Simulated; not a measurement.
## Run report: Al$_{3}$As$_{3}$H, geometry relaxation (part 3 of 3)

Al$_{3}$As$_{3}$H (slab, 7 atoms in the cell); DFT PBEsol, scalar-relativistic, plane waves, PAW, spin-polarised; cutoff 420 eV, 9×9×1 k-mesh, Gaussian smearing of 0.05 eV, collinear spins. The structure derives from an entry of the Crystallography Open Database. The input holds or restrains some coordinates. It belongs to a series of runs on one base structure; here: H put at a bridge As-As site.

Geometry of the input (Å; fractional positions):
```
4.0125  0.0000  0.0000
-2.0063  3.4750  0.0000
0.0000  0.0000  26.3715
As 0.0000  0.0000  0.3223
Al 0.3333  0.6667  0.3534
As 0.3333  0.6667  0.4466
Al 0.6667  0.3333  0.4744
As 0.6667  0.3333  0.5722
Al 0.0000  0.0000  0.5977
H  0.1667  0.3333  0.6356
```

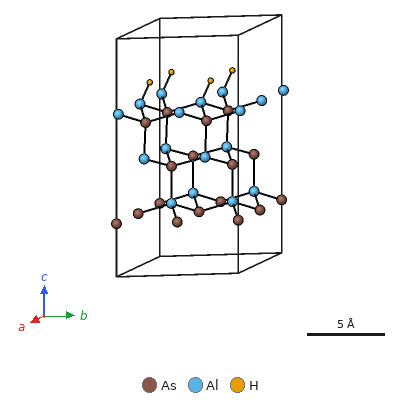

The geometry at step 4 of the log (ball-and-stick view of the 2 × 2 repeat of the cell, with the vacuum cut short, seen slightly off an axis).

**The program's output, continued**
```
relax step   7: F+E_penalty+E_count = -16029.00479544 eV  Δ(F+E_penalty+E_count) = -3.563e-2 eV  max|allowed force component| = 1.749e-1 eV/Å  Δτ_max = 0.1961 Å  (9 SCF iters, dr2 threshold 4.36e-5 eV, accepted)
SCF 8 converged in 10 iterations: F = -16029.019348 eV  dr2 = 4.77e-8
relax step   8: F+E_penalty+E_count = -16029.01934782 eV  Δ(F+E_penalty+E_count) = -1.455e-2 eV  max|allowed force component| = 7.264e-2 eV/Å  Δτ_max = 0.2000 Å  (10 SCF iters, dr2 threshold 1.10e-5 eV, accepted)
SCF 9 converged in 11 iterations: F = -16029.021027 eV  dr2 = 1.19e-9
relax step   9: F+E_penalty+E_count = -16029.02102747 eV  Δ(F+E_penalty+E_count) = -1.680e-3 eV  max|allowed force component| = 7.785e-2 eV/Å  Δτ_max = 0.0902 Å  (11 SCF iters, dr2 threshold 9.11e-7 eV, accepted)
SCF 10 converged in 9 iterations: F = -16029.021888 eV  dr2 = 4.02e-8
relax step  10: F+E_penalty+E_count = -16029.02188799 eV  Δ(F+E_penalty+E_count) = -8.605e-4 eV  max|allowed force component| = 4.578e-3 eV/Å  Δτ_max = 0.0200 Å  (9 SCF iters, dr2 threshold 1.05e-6 eV, accepted)
iter 1 solved again at ethr=7.23e-11 eV; its pass at ethr=3.10e-3 eV (dr2=3.97e-8 eV) is discarded
SCF iter   1: F=—  HF=-16029.021888 eV  |F-HF|=—  |Δ(HF+E_count)|=         —  Δρ=8.52e-7 (↑6.54e-7 ↓8.52e-7)  dr2=4.02e-8  dr2_m=1.02e-9  M=0.921 μB ∫|m|=0.946 μB  β_m=1.20  ethr=7.23e-11  p=-0.090 e·Å  D=-4.45e-2 V/Å  ΔV_dip=1.17 eV  dr2_dipole=1.09e-8  V_vac-E_F(+/−)=6.54/5.37 eV  ⟨swp⟩=1.0  Hψ=4700  notcnv=0
efield: sawtooth ramp at fractional position 0.9590 (handed on by an earlier solve), width 0.0400; the density the first Hamiltonian is built on has a dipole p = -0.090 e·Å; the dipole correction subtracts the counter field D = -4.45e-2 V/Å, which shifts the + side's vacuum level by +1.17 eV against the − side's; the planar-averaged density in the ramp window peaks in size at 8.6e-7 e/Å³
preconditioner: auto → LDOS  [metal: Δε(μ)=0.011 eV  Ē_g=8.310 eV  σ=0.050 eV  W_gap=0.12  n_scr=58 (ndim 8)  ℏωp=9.7 eV  f_vac=0.567  D(μ)=5.34/eV (n_scr^D=12)]
spin=Collinear: LDOS preconditioning applied to the charge; magnetization (m = ρ↑ − ρ↓) channel mixes plain (no charge-response kernel on spin).
SCF iter   2: F=-16029.021888 eV  HF=-16029.021888 eV  |F-HF|=8.78e-8  |Δ(HF+E_count)|=   8.55e-9  Δρ=7.53e-7 (↑5.43e-7 ↓7.53e-7)  dr2=7.74e-8  dr2_m=1.69e-10  M=0.921 μB ∫|m|=0.946 μB  ethr=7.23e-11  p=-0.090 e·Å  D=-4.45e-2 V/Å  ΔV_dip=1.17 eV  dr2_dipole=2.86e-8  V_vac-E_F(+/−)=6.54/5.37 eV  ⟨swp⟩=7.7  Hψ=8664  notcnv=0
SCF 11 converged in 2 iterations: F = -16029.021888 eV  dr2 = 7.74e-8
relax step  11: F+E_penalty+E_count = -16029.02188794 eV  Δ(F+E_penalty+E_count) = +5.293e-8 eV  max|allowed force component| = 4.579e-3 eV/Å  Δτ_max = 0.0000 Å  (2 SCF iters, accepted)
WARN: The output density's exchange-correlation potential varies sharply where the density is thin. Do not read a vacuum level from v_tot or v_xc, or from such a field of the output density. On a cell that repeats whose density bears no net charge and no dipole along the vacuum's axis use v_es (v_loc + v_h of the components); under efield.dipole_correction with no amplitude use v_es + v_field, which holds any external_charges[].barrier, or the levels of the report's work_function block, which leave it out; under a non-zero efield.amplitude the vacuum is tilted and has no level; on a cell that repeats and bears such a dipole with no correction it is tilted too, and efield.dipole_correction with no amplitude gives each side of its ramp a level where efield: is served; in a cell that repeats whose density bears a net charge (total_charge, or a fill off its count) it is curved and has none; of a slab under crystal.periodic whose density bears no net charge use v_es, which has a level on each side, short of where the two are joined; of another it falls or rises all the way out and has none; of a slab beside external_charges read slab_vacuum_level instead, which it has where they leave it neutral. The grid or the basis barely resolves most such structure, and the values can differ between equally converged runs; as a rule a tighter scf.convergence.dr2_threshold does not remove it. Where the density itself ripples (under the LDA too) a higher basis.ecutwfc lessens it. The files hold the spikes' plane waves up to the density's cutoff. Files: v_tot_of_output_density and the like, and their columns of v_z.tsv (output.write_potential); v_xc_of_output_density and the like, and their columns of v_comp_z.tsv (output.write_potential_components). Measured: with its Gaussian average of σ = 0.25 Å subtracted twice, the exchange-correlation potential is over 0.1 eV at 381 of the grid points where the equally averaged density (valence and model cores) is under 1e-3 e/Å³, and 0.286 eV at the most among them, at an averaged density of 3.9e-8 e/Å³. The input density's (outcome.potential() and, of a run that writes arrays, v_tot and v_xc) is over 0.1 eV, so measured, at 344 points of its own thin density, 0.272 eV at the most. See output.write_potential in the manual, Limitations
SCF converged after 2 iterations
Stability not checked: this state was not tested for a lower state beside it, because the mixer in use, unlike msr1, does not test its closes by its own steps (another_mixer; see scf.mixing.algorithm and scf.lower_state_search)
Magnetization: 0.9214 μB (27.9607 up, 27.0393 down)
Absolute magnetization: 0.9401 μB (∫|ρ↑−ρ↓|, with the PAW one-centre terms)
Spin contamination: 0.0043 ħ² per cell (⟨S²⟩ above its minimum at these occupations)
Per-site moments (μB) at R_I (Å): [(0.24774880328953372, 1.0135835975597636), (0.017754099369145827, 1.0135835967273144), (0.08730020166085105, 1.0135835967273144), (0.011230023831541494, 1.0002054846286559), (0.04205667968230512, 1.0002054846286559), (0.0009301759505661411, 0.6572098699661167), (0.012242191185270902, 0.6572098699661167)]
Free energy (F): -16029.021888 eV
Harris-Foulkes:  -16029.021888 eV  (|F-HF|=8.78e-8)
Internal energy: -16029.015212 eV  (E = F + TS)
E sigma→0 (E₀):  -16029.018550 eV
Entropy (-TS):   -0.006676 eV (-0.954 meV/atom)
Fermi energy:    -1.448863 eV
Dipole field:    D = -0.044698 V/Å  (p = -0.090831 e·Å, saw-weighted, corrected)
Work function:   Φ+ = 6.5457 eV   Φ− = 5.3669 eV
Levels:          The Fermi level and band energies are counted from a zero that moves with the ramp; work functions are not
--- Per-component energies (eV) ---
  E_band       = -1219.240585
  E_kinetic    = 389.898337
  E_local      = -40802.727315  (includes V_loc(G=0)·N_el)
  E_nonlocal   = -1971.595939
  E_hartree    = 20409.705211
  E_xc         = -360.306328
  E_vxc        = -333.081397  (∫ρ·V_xc dr)
  E_paw        = -6744.575385  (= ΣΔE_a)
  E_vpaw       = 680.374538  (= ΣTr[D̂ρ^β])
  E_aug_tail   = -0.001116  (compensation charges beyond the density's cutoff)
  E_efield     = 0.002030  (sawtooth field / dipole correction)
  E_vefield    = -1.505891  (∫n·V_field dr)
  E_ewald      = 13047.628589
  E_core_change = 2.956703  (= ΣΔE_core)
  E_smearing   = -0.006676  (= −TS)
  E_closure    = -0.000000  (closes the sum)
  Σ components = -16029.021888   (vs F -16029.021888, Δ=0.00e0)
--- Forces (eV/Å), atoms counted from 1 ---
  atom   1  As     0.00000000     0.00004753     0.33493787
  atom   2  Al     0.00000000    -0.00000652    -0.44406903
  atom   3  As     0.00000000    -0.00044790     0.10877940
  atom   4  Al     0.00000000     0.00040422     0.00457916
  atom   5  As     0.00000000     0.00279600    -0.00232476
  atom   6  Al     0.00000000    -0.00441746    -0.00391062
  atom   7  H      0.00000000     0.00163603     0.00201639
  max |Σ_I F_I| component: 1.19e-5 eV/Å
--- Band table (eV; the first three rows and the last of 50) ---
  k-point 0 ↑: bands = ["-36.0720", "-36.0545", "-36.0545", "-36.0251", "-36.0251", "-35.9634", "-35.9342", "-35.9342", "-35.8464", "-35.8464", "-35.6335", "-35.6244", "-35.6244", "-35.6109", "-35.6109", "-13.1263", "-12.4106", "-11.9928", "-6.4296", "-5.0039", "-3.1027", "-2.1460", "-2.1460", "-1.6297", "-1.6271", "-1.6266", "-1.3557", "-1.3539", "0.8627", "1.1126", "1.5206", "3.1594", "3.1595", "3.4095", "3.4310"]
  k-point 1 ↑: bands = ["-36.0719", "-36.0545", "-36.0545", "-36.0251", "-36.0250", "-35.9633", "-35.9342", "-35.9342", "-35.8464", "-35.8462", "-35.6334", "-35.6245", "-35.6244", "-35.6109", "-35.6108", "-13.0237", "-12.3151", "-11.9116", "-6.3575", "-4.9984", "-3.3567", "-2.8112", "-2.4252", "-2.3635", "-2.0202", "-1.7914", "-1.6003", "-1.4796", "1.5417", "1.7963", "2.1825", "2.8247", "3.2210", "3.3822", "3.4617"]
  k-point 2 ↑: bands = ["-36.0717", "-36.0547", "-36.0545", "-36.0251", "-36.0246", "-35.9631", "-35.9344", "-35.9342", "-35.8464", "-35.8458", "-35.6332", "-35.6246", "-35.6243", "-35.6109", "-35.6104", "-12.7326", "-12.0492", "-11.6946", "-6.2247", "-5.1872", "-4.4043", "-3.8870", "-3.2290", "-2.7907", "-2.4984", "-2.1583", "-1.7809", "-1.7560", "1.4540", "1.8364", "2.1622", "2.8809", "3.8502", "3.8663", "3.9073"]
  k-point 24 ↓: bands = ["-36.0414", "-36.0310", "-36.0307", "-36.0151", "-36.0144", "-35.8735", "-35.8624", "-35.8622", "-35.8252", "-35.8245", "-35.6205", "-35.6145", "-35.6141", "-35.6033", "-35.6026", "-11.9596", "-11.3587", "-11.0371", "-6.2987", "-5.8885", "-5.5992", "-4.1862", "-3.9473", "-3.4789", "-3.2494", "-3.0083", "-2.3503", "-1.3639", "2.0941", "2.2639", "3.1535", "3.2542", "3.7540", "3.9775", "4.2838"]
--- Relaxed structure (11 steps of the walk, 11 accepted, 0 SCFs on fresh bases) ---
  F+E_penalty+E_count = -16029.02188794 eV   max|allowed force component| = 4.579e-3 eV/Å
  atoms:
    - { symbol: As, position: [0.0, 0.0, 0.32231744479999996] }
    - { symbol: Al, position: [0.33333333335, 0.6666666667, 0.3533758573] }
    - { symbol: As, position: [0.33333333335, 0.6666666667, 0.44655109439999996] }
    - { symbol: Al, position: [0.6666596585347697, 0.3333193170695395, 0.47837076283971725] }
    - { symbol: As, position: [0.666722383452639, 0.333444766905278, 0.5703161948432989] }
    - { symbol: Al, position: [0.00014406802075116242, 0.00028813604150232483, 0.6045206548170634] }
    - { symbol: H, position: [-0.00024543415025927637, -0.0004908683005185527, 0.6649355996403576] }
--- Löwdin populations: 7 sites ---
  site symbol       q [e]    m [muB]
     0     As     15.2048     0.6179
     1     Al      2.6557    -0.0101
     2     As     15.2908     0.1744
     3     Al      2.6148     0.0128
     4     As     15.3199     0.0859
     5     Al      2.5782     0.0113
     6      H      1.1254     0.0190
  spilling = 0.003824 (of n_electrons = 55.000000)
```

**File populations.tsv**
```
# site	symbol	l	j	q_up	q_dn
# orbitals = lowdin
# n_electrons = 55.000000
# spilling = 0.003824
0	As	0_4S	-	0.794786	0.778402
0	As	1_4P	-	2.117920	1.516241
0	As	2_3D	-	4.998692	4.998807
1	Al	0_3S	-	0.442749	0.452030
1	Al	1_3P	-	0.880034	0.880882
2	As	0_4S	-	0.744163	0.740975
2	As	1_4P	-	1.990223	1.818965
2	As	2_3D	-	4.998227	4.998249
3	Al	0_3S	-	0.444224	0.445650
3	Al	1_3P	-	0.869595	0.855332
4	As	0_4S	-	0.739299	0.738604
4	As	1_4P	-	1.965306	1.880138
4	As	2_3D	-	4.998282	4.998287
5	Al	0_3S	-	0.447055	0.448075
5	Al	1_3P	-	0.847726	0.835381
6	H	0_1S	-	0.572179	0.553187
```

**Trajectory as extended XYZ (Å, eV, eV/Å), 11 frames, from step=1 to step=11**
```
7
Lattice="4.0125 0.0000 0.0000 -2.0063 3.4750 0.0000 0.0000 0.0000 26.3715" Properties=species:S:1:pos:R:3:forces:R:3 step=1 energy=-16028.11022
As    0.0000    0.0000    8.5000    0.0000  -0.0234   0.3225
Al    0.0000    2.3166    9.3191    0.0000   0.0150  -0.6573
As    0.0000    2.3166   11.7762    0.0000   0.0621   0.0923
Al    2.0063    1.1583   12.5113    0.0000   0.0523   0.7039
As    2.0063    1.1583   15.0891    0.0000  -0.1100  -1.5195
Al    0.0000    0.0000   15.7615    0.0000  -0.3058  -0.7554
H     0.0000    1.1583   16.7615    0.0000   0.3098   1.8138
7
Lattice="4.0125 0.0000 0.0000 -2.0063 3.4750 0.0000 0.0000 0.0000 26.3715" Properties=species:S:1:pos:R:3:forces:R:3 step=2 energy=-16028.50255
As    0.0000    0.0000    8.5000    0.0000  -0.0186   0.3556
Al    0.0000    2.3166    9.3191    0.0000   0.0114  -0.6108
As    0.0000    2.3166   11.7762    0.0000   0.0859  -0.0385
Al    2.0063    1.1618   12.5270    0.0000   0.0243   0.1098
As    2.0063    1.1776   14.9672    0.0000   0.0769  -0.5018
Al    0.0000    0.0342   15.7256    0.0000   0.2978  -0.0621
H     0.0000    1.0814   16.9405    0.0000  -0.4778   0.7477
7
Lattice="4.0125 0.0000 0.0000 -2.0063 3.4750 0.0000 0.0000 0.0000 26.3715" Properties=species:S:1:pos:R:3:forces:R:3 step=3 energy=-16028.67693
As    0.0000    0.0000    8.5000    0.0000  -0.0152   0.3599
Al    0.0000    2.3166    9.3191    0.0000   0.0083  -0.5950
As    0.0000    2.3166   11.7762    0.0000   0.1117  -0.1263
Al    2.0063    1.1654   12.5214    0.0000  -0.0036  -0.0204
As    2.0063    1.2173   14.9271    0.0000   0.1636  -0.0923
Al    0.0000    0.0813   15.7222    0.0000   0.3494   0.2530
H     0.0000    0.9599   17.0929    0.0000  -0.6142   0.2210
7
Lattice="4.0125 0.0000 0.0000 -2.0063 3.4750 0.0000 0.0000 0.0000 26.3715" Properties=species:S:1:pos:R:3:forces:R:3 step=4 energy=-16028.80548
As    0.0000    0.0000    8.5000    0.0000  -0.0116   0.3544
Al    0.0000    2.3166    9.3191    0.0000   0.0049  -0.5756
As    0.0000    2.3166   11.7762    0.0000   0.1260  -0.1518
Al    2.0063    1.1677   12.5228    0.0000  -0.0155   0.0425
As    2.0063    1.2681   14.9268    0.0000   0.1551  -0.0154
Al    0.0000    0.1304   15.7420    0.0000   0.2580   0.3352
H     0.0000    0.8102   17.2179    0.0000  -0.5169   0.0106
7
Lattice="4.0125 0.0000 0.0000 -2.0063 3.4750 0.0000 0.0000 0.0000 26.3715" Properties=species:S:1:pos:R:3:forces:R:3 step=5 energy=-16028.90318
As    0.0000    0.0000    8.5000    0.0000  -0.0086   0.3423
Al    0.0000    2.3166    9.3191    0.0000   0.0035  -0.5367
As    0.0000    2.3166   11.7762    0.0000   0.1246  -0.1280
Al    2.0063    1.1682   12.5394    0.0000  -0.0099   0.0716
As    2.0063    1.3196   14.9439    0.0000   0.0982  -0.0053
Al    0.0000    0.1755   15.7786    0.0000   0.1621   0.3345
H     0.0000    0.6471   17.3247    0.0000  -0.3699  -0.0785
7
Lattice="4.0125 0.0000 0.0000 -2.0063 3.4750 0.0000 0.0000 0.0000 26.3715" Properties=species:S:1:pos:R:3:forces:R:3 step=6 energy=-16028.96917
As    0.0000    0.0000    8.5000    0.0000  -0.0099   0.3311
Al    0.0000    2.3166    9.3191    0.0000   0.0095  -0.4890
As    0.0000    2.3166   11.7762    0.0000   0.1135  -0.0693
Al    2.0063    1.1681   12.5669    0.0000   0.0018   0.0579
As    2.0063    1.3566   14.9721    0.0000   0.0263   0.0032
Al    0.0000    0.2060   15.8334    0.0000   0.0858   0.2918
H     0.0000    0.4772   17.4204    0.0000  -0.2270  -0.1255
7
Lattice="4.0125 0.0000 0.0000 -2.0063 3.4750 0.0000 0.0000 0.0000 26.3715" Properties=species:S:1:pos:R:3:forces:R:3 step=7 energy=-16029.00480
As    0.0000    0.0000    8.5000    0.0000  -0.0106   0.3309
Al    0.0000    2.3166    9.3191    0.0000   0.0133  -0.4573
As    0.0000    2.3166   11.7762    0.0000   0.0968   0.0405
Al    2.0063    1.1677   12.5987    0.0000   0.0018   0.0064
As    2.0063    1.3526   15.0096    0.0000  -0.0284   0.0346
Al    0.0000    0.1979   15.9011    0.0000   0.0262   0.1749
H     0.0000    0.2994   17.5031    0.0000  -0.0991  -0.1296
7
Lattice="4.0125 0.0000 0.0000 -2.0063 3.4750 0.0000 0.0000 0.0000 26.3715" Properties=species:S:1:pos:R:3:forces:R:3 step=8 energy=-16029.01935
As    0.0000    0.0000    8.5000    0.0000  -0.0051   0.3340
Al    0.0000    2.3166    9.3191    0.0000   0.0062  -0.4522
As    0.0000    2.3166   11.7762    0.0000   0.0419   0.0731
Al    2.0063    1.1624   12.6053    0.0000   0.0000   0.0389
As    2.0063    1.2445   15.0287    0.0000  -0.0064   0.0283
Al    0.0000    0.0900   15.9358    0.0000  -0.0172   0.0504
H     0.0000    0.1019   17.5349    0.0000  -0.0194  -0.0726
7
Lattice="4.0125 0.0000 0.0000 -2.0063 3.4750 0.0000 0.0000 0.0000 26.3715" Properties=species:S:1:pos:R:3:forces:R:3 step=9 energy=-16029.02103
As    0.0000    0.0000    8.5000    0.0000  -0.0007   0.3346
Al    0.0000    2.3166    9.3191    0.0000   0.0009  -0.4357
As    0.0000    2.3166   11.7762    0.0000  -0.0029   0.1452
Al    2.0063    1.1577   12.6258    0.0000   0.0107  -0.0237
As    2.0063    1.1748   15.0519    0.0000  -0.0062  -0.0779
Al    0.0000    0.0166   15.9394    0.0000  -0.0029  -0.0055
H     0.0000    0.0120   17.5282    0.0000   0.0011   0.0629
7
Lattice="4.0125 0.0000 0.0000 -2.0063 3.4750 0.0000 0.0000 0.0000 26.3715" Properties=species:S:1:pos:R:3:forces:R:3 step=10 energy=-16029.02189
As    0.0000    0.0000    8.5000    0.0000   0.0000   0.3349
Al    0.0000    2.3166    9.3191    0.0000   0.0000  -0.4441
As    0.0000    2.3166   11.7762    0.0000  -0.0004   0.1088
Al    2.0063    1.1583   12.6154    0.0000   0.0004   0.0046
As    2.0063    1.1587   15.0401    0.0000   0.0028  -0.0024
Al    0.0000    0.0010   15.9421    0.0000  -0.0044  -0.0039
H     0.0000   -0.0017   17.5354    0.0000   0.0016   0.0020
7
Lattice="4.0125 0.0000 0.0000 -2.0063 3.4750 0.0000 0.0000 0.0000 26.3715" Properties=species:S:1:pos:R:3:forces:R:3 step=11 energy=-16029.02189
As    0.0000    0.0000    8.5000    0.0000   0.0000   0.3349
Al    0.0000    2.3166    9.3191    0.0000   0.0000  -0.4441
As    0.0000    2.3166   11.7762    0.0000  -0.0004   0.1088
Al    2.0063    1.1583   12.6154    0.0000   0.0004   0.0046
As    2.0063    1.1587   15.0401    0.0000   0.0028  -0.0023
Al    0.0000    0.0010   15.9421    0.0000  -0.0044  -0.0039
H     0.0000   -0.0017   17.5354    0.0000   0.0016   0.0020
```

**Key numbers**

```json
{"quantity": "outcome", "value": "converged under the restraints of the input"}
{"quantity": "electrons treated", "value": "55"}
{"quantity": "free energy", "value": "−16029.0219 eV"}
{"quantity": "work function, top face", "value": "6.55 eV"}
{"quantity": "work function, bottom face", "value": "5.37 eV"}
{"quantity": "Fermi energy", "value": "−1.449 eV"}
{"quantity": "gap on the k-point mesh", "value": "none (metallic)"}
{"quantity": "net moment of the cell", "value": "0.92 μB"}
{"quantity": "integrated absolute moment", "value": "0.94 μB"}
{"quantity": "final volume", "value": "367.71 Å³"}
{"quantity": "work function (upper face)", "value": "6.55 eV"}
{"quantity": "largest force (length of the vector) at the end, held atoms and coordinates included", "value": "0.444 eV/Å"}
{"quantity": "hardware", "value": "2 threads of Intel Xeon @ 2.50GHz (Skylake/Cascade Lake), 32 GiB of memory available, shared host"}
{"quantity": "wall time", "value": "7.5 min (CPU time 15 min)"}
{"quantity": "peak memory", "value": "1.1 GiB"}
```

**Notes**

Warnings of the run: the exchange-correlation potential is rough where the density is thin.
